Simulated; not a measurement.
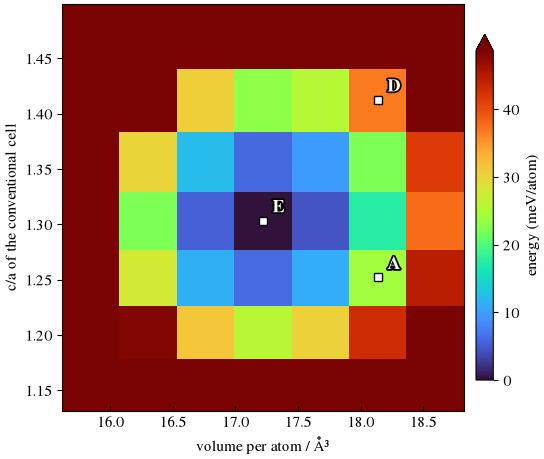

NiTe (P6_3/mmc, No. 194; 4 atoms in the cell). The energy is mapped over volume and the cell's shape. Coordinates scanned: (1) volume per atom; (2) c/a of the conventional cell. Nothing is relaxed (symmetry fixes all fractional coordinates). Grid: 7 × 7 points. Points are written as (first, second). Energies are in meV/atom, from the lowest grid point. The runs have no spin polarisation; a magnetic state may lie lower. Theory: DFT LDA, scalar-relativistic, plane waves, PAW. Settings: cutoff 520 eV, k-mesh 15×15×10 in the order of the run's cell vectors, gaussian smearing 0.15 eV, no spin polarisation.

The picture shows one coloured cell a grid point, one colour for all values above the top of the scale, lettered points.

Question: What kind of point is each of A, D, E: minimum, saddle, maximum or slope?

Answer: A: on a slope; D: on a slope; E: minimum. (In these two coordinates alone; a stationary point may lie a little off the grid point.)

Question: Rank the lettered points by energy, lowest first.

Answer: E (0 meV/atom), A (24 meV/atom), D (37 meV/atom).

The run behind this (4 atoms in its input) took 18 min of wall time on 4 threads of Arm Neoverse N1. Launch command: `dft run input.yaml --threads 4 --pin off --max-ram 8192MiB --backend cpu --events-out ev --progress --plain --runs-dir out`. The host was shared with other jobs. The program was a development build.
